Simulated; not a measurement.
```yaml
crystal:
  lattice:
    - [3.63236, 0.00000, 0.00000]
    - [0.00000, 4.23525, 0.00000]
    - [0.00000, 0.00000, 3.80393]
  atoms:
    - { symbol: Ti, position: [0.00000, 0.50000, 0.00000] }
    - { symbol: Ti, position: [0.50000, 0.00000, 0.00000] }
    - { symbol: Si, position: [0.00000, 0.00000, 0.50000] }
    - { symbol: Si, position: [0.50000, 0.50000, 0.50000] }
```

Space group Cmmm; a cell that goes back to a database of computed crystals (as listed there, or changed since), not necessarily the ambient phase; computed pressure about −4 GPa in this cell; computed without spin polarisation.

Theory: DFT PBEsol, scalar-relativistic, plane waves, PAW.

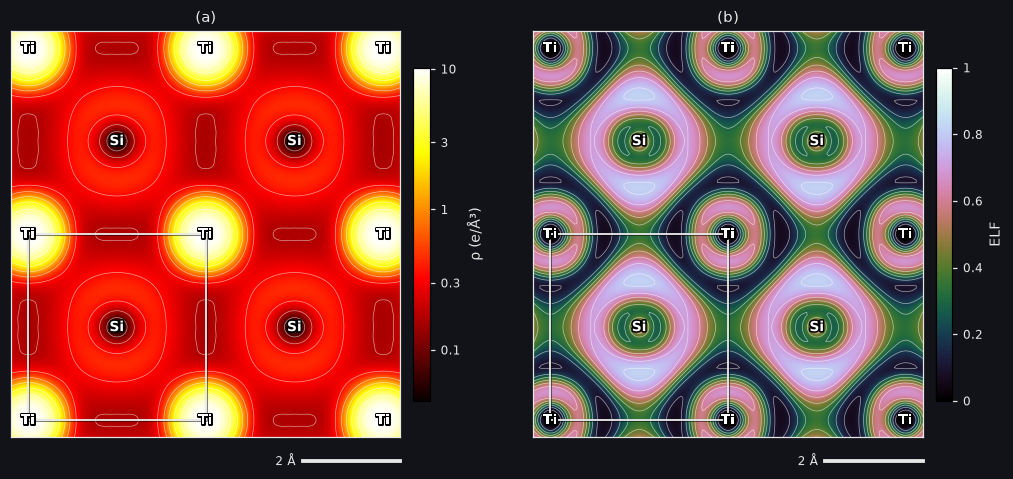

TiSi. (a) valence charge density (pseudo); (b) electron localisation function on the (010) plane of the conventional cell.

> What do the fields say about this system?

The plane passes through Ti and Si nuclei.
Ti–Si (2.63 Å): ρ at the midpoint is about 0.29 e/Å³; the ELF peaks at about 0.75 in the valence shell of Si, 0.9 Å from its nucleus, and is about 0.40 at the midpoint.
Between the atoms the lowest density in this plane is 0.16 e/Å³.
The features right at Ti lie inside the PAW spheres, where the map follows smoothed inner orbitals and isn't to be read closely.

> Does the calculation give a band gap?

It is metallic or semimetallic at this level of theory: no gap opens.

Cost: a run of the PBEsol single point behind this (2 atoms in its input) needed 7.9 s on one thread of Intel Xeon 6975P-C (Granite Rapids), with a peak memory of 0.51 GiB. Launch command: `dft run input.yaml --threads 1 --pin off --max-ram 2560MiB --backend cpu --events-out ev --progress --plain --runs-dir out`. The host was shared, and the program was a development build.
